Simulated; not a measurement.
System: TiAl₃, space group Pm-3m (No. 221).

The given structure:
```
CELL_PARAMETERS angstrom
0.00000 -3.94834 0.00000
0.00000 0.00000 -3.94834
11.84503 0.00000 0.00000
ATOMIC_POSITIONS crystal
Ti 0.00000 0.00000 0.24998
Ti 0.00000 0.00000 0.58332
Ti 0.00000 0.00000 0.91665
Al 0.50000 0.00000 0.08332
Al 0.50000 0.00000 0.41665
Al 0.50000 0.00000 0.74998
Al 0.00000 0.50000 0.08332
Al 0.00000 0.50000 0.41665
Al 0.00000 0.50000 0.74998
Al 0.50000 0.50000 0.91665
Al 0.50000 0.50000 0.24998
Al 0.50000 0.50000 0.58332
```

Method: rigid opening of a crystal across a plane by lengthening cell vector c along the normal, one cut a cell, unrelaxed, by plane-wave density functional theory with PAW datasets, free energies less that of the undisturbed cell; scalar-relativistic. Level: PBEsol, no spin polarisation.

- wave cutoff: 420 eV
- k mesh: 12×12×4
- occupations: Gaussian
- smearing width: 0.15 eV
- k shift: (0, 0, 0) (mesh steps)
- start: relaxed
- height of the cut: 0 (fraction of cell vector c)

Describe the result: the separation energy against opening. The opening takes the values −0.30, −0.15, 0.00, 0.25, 0.50, 0.75, 1.00, 1.50, 2.00, 3.00, 4.50, 6.00 Å.

The energy levels off at about 3360 mJ/m², the work of separating the two rigid halves, or 1680 mJ/m² for each new face on average. The energy rises on both sides of the starting structure, which is therefore the lowest of these points. The separation energy is 470.8 mJ/m² at opening −0.30 Å and 3359.3 mJ/m² at 6.00 Å; the lowest computed point is at opening 0.00 Å (0.0 mJ/m²). The greatest sampled traction is 21.6 GPa.

| opening (Å) | separation energy (mJ/m²) |
| --- | --- |
| −0.30 | 470.8 |
| −0.15 | 105.7 |
| 0.00 | 0.0 |
| 0.25 | 209.3 |
| 0.50 | 673.1 |
| 0.75 | 1215.1 |
| 1.00 | 1722.3 |
| 1.50 | 2460.7 |
| 2.00 | 2906.8 |
| 3.00 | 3268.1 |
| 4.50 | 3354.1 |
| 6.00 | 3359.3 |

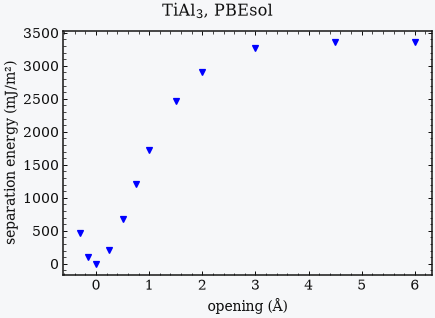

Timing: 12 of the runs behind this (PBEsol single point; inputs of 12 atoms) took 29 to 61 s of wall time each (median 35 s), on 2 threads of Arm Neoverse V2. Launch command: `dft run input.yaml --threads 2 --pin off --max-ram 5120MiB --backend cpu --events-out ev --progress --plain --runs-dir out`. The hosts were shared, and the program was a development build.
